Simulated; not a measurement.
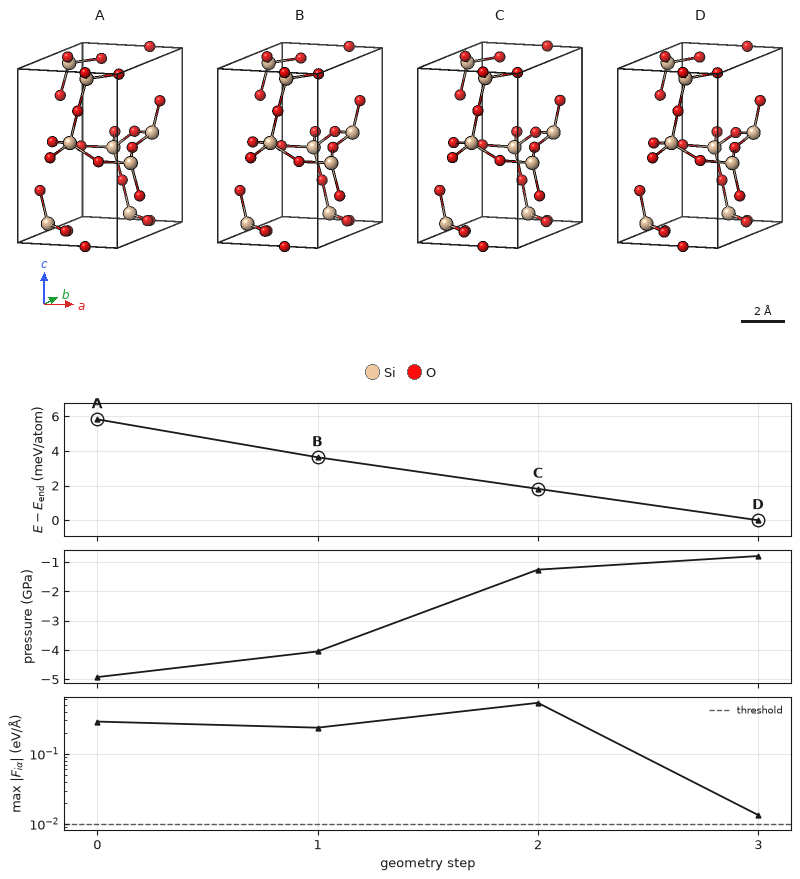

Frames of a relaxation of a crystal of SiO2 (set up in P2_1), marked on the history of the run. A ball-and-stick model of the conventional cell (2 times the calculation's cell), seen slightly off an axis. Lengths and directions refer to the drawn axes.

Case: volume × 1.06, shape and atoms relaxed.

Computed with an electronic-structure code, DFT LDA, scalar-relativistic, plane waves, PAW. Set-up: plane-wave cutoff 420 eV; k-point mesh 6 × 4 × 6; occupations gaussian; smearing width 0.02 eV; no spin polarisation; cell relaxed at fixed volume; force threshold 0.01 eV/Å; at most 30 steps.

What happens along the run?

The run was cut off at its time limit before it had confirmed the relaxation, so the last structure need not be the relaxed one. The largest moves relative to the cell, 0.12 Å, are those of O atoms. Largest moves by element: O 0.12 Å, Si 0.07 Å. The drawn cell changes at constant volume: a 5.011 → 5.029 Å (+0.4 %), b 8.927 → 8.884 Å (−0.5 %), c 8.309 → 8.318 Å (+0.1 %). Among the contacts that change: O–Si 1.624 → 1.608 Å. Bond angles that change, for instance: Si–O–Si 147.2° → 151.3°. The space group stays C222_1 (No. 20). After 3 geometry steps the energy has fallen by 5.8 meV per atom. Largest force component: 0.29 eV/Å at the start, 0.013 eV/Å at the end. Pressure: −4.92 GPa at the start and −0.79 GPa at the end. From step 0 to 1: O atoms move most (0.03 Å), energy −2.2 meV per atom. From step 1 to 2: O atoms move most (0.09 Å), energy −1.8 meV per atom. From step 2 to 3: energy −1.8 meV per atom.

```tsv
step	E − E(0), meV/atom	largest force component, eV/Å	pressure, GPa
0	0.00	0.2894	-4.92
1	-2.19	0.2368	-4.05
2	-4.02	0.5357	-1.26
3	-5.83	0.0134	-0.79
```

The LDA fixed-volume relaxation behind this (12 atoms in its input) was stopped at its time limit after 2 min of wall time on 2 threads of AMD EPYC 7R43 (Zen 3), with a peak memory of 0.69 GiB. Launch command: `dft run input.yaml --threads 2 --pin off --max-ram 5120MiB --backend cpu --events-out ev --progress --plain --runs-dir out`. The host was shared, so the time is rough. The program was a development build.
